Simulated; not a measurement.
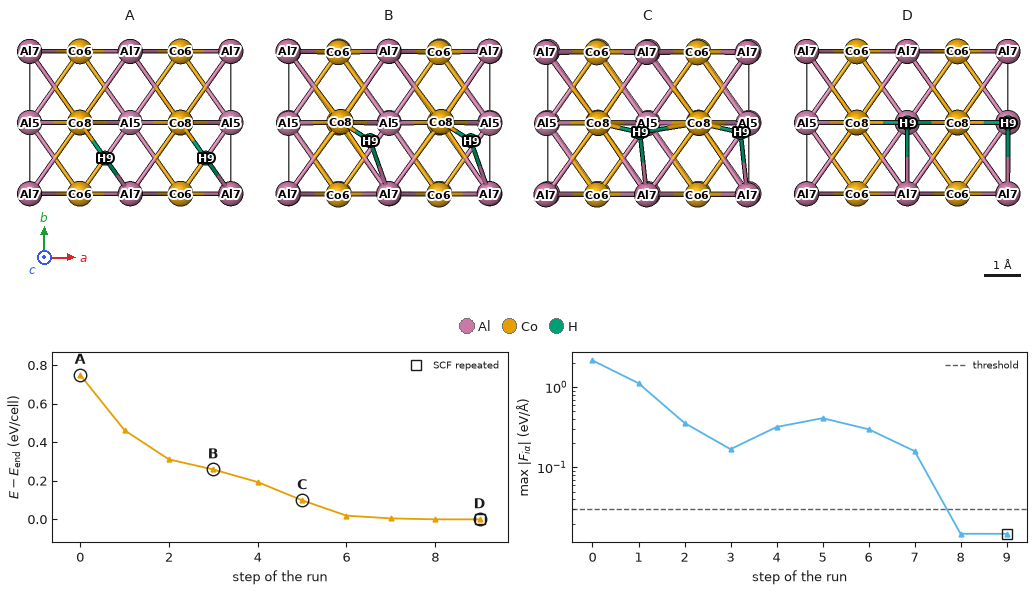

Frames of a constrained relaxation of a slab of composition Al4Co4H (cut from the Pm-3m phase), marked on the history of the run. A ball-and-stick model of the 2 × 1 repeat of the cell, outlined in the plane, without the vacuum, seen along the c axis.

Case: H put at a bridge Al-Co site. The slab is the (1 1 0) face of AlCo with H on it. 4 atoms are held fixed.

Level of theory: DFT PBEsol, scalar-relativistic, plane waves, PAW. Settings: plane-wave cutoff 420 eV; k-point mesh 10 × 7 × 1; occupations gaussian; smearing width 0.1 eV; no spin polarisation; dipole correction; atoms relaxed in a fixed cell; force threshold 0.03 eV/Å; at most 70 steps.

Question: What happens along the run?

Answer: The largest move is that of the H atom, 1.22 Å within the plane. By element the largest moves are H 1.22 Å, Co 0.06 Å, Al 0.05 Å. The lattice vectors keep their values. Among the contacts that change: Co–H 2.588 → 1.708 Å, Al–H 1.530 → 2.174 Å, Al–Co 2.374 → 2.435 Å, Co–H 1.648 → 1.708 Å. Bond angles that change, for instance: Co–Al–Co 171.3° → 176.4°, Co–Al–Co 104.9° → 107.5°. Over 8 accepted moves (9 points after the start) the energy falls by 0.750 eV per cell of the calculation. Largest force component left free by the constraints: 2.2 eV/Å at the start, 0.015 eV/Å at the end. 1 step only repeated the SCF at the same geometry. The run took 9.9 min on 2 threads of Intel(R) Xeon(R) Processor @ 2.50GHz (Skylake/Cascade Lake), with other jobs on the host, peak memory 0.76 GiB. From step 0 to 3: the H atom moves most (0.54 Å), energy −0.491 eV per cell of the calculation. From step 3 to 5: the H atom moves most (0.39 Å), energy −0.160 eV per cell of the calculation. From step 5 to 9: the H atom moves most (0.37 Å), energy −98.9 meV per cell of the calculation.

| step | E − E(0), meV/atom | largest force component, eV/Å | note |
| --- | --- | --- | --- |
| 0 | 0.00 | 2.1513 |  |
| 1 | -31.94 | 1.1186 |  |
| 2 | -48.75 | 0.3581 |  |
| 3 | -54.56 | 0.1687 |  |
| 4 | -61.83 | 0.3190 |  |
| 5 | -72.33 | 0.4108 |  |
| 6 | -81.19 | 0.2992 |  |
| 7 | -82.78 | 0.1599 |  |
| 8 | -83.32 | 0.0149 |  |
| 9 | -83.32 | 0.0149 | same geometry, SCF repeated |

Limits of the set-up: the periodic images lie only 2.8 Å apart, so the values are limited by the cell's size; an element that often carries a moment was run without spin polarisation.
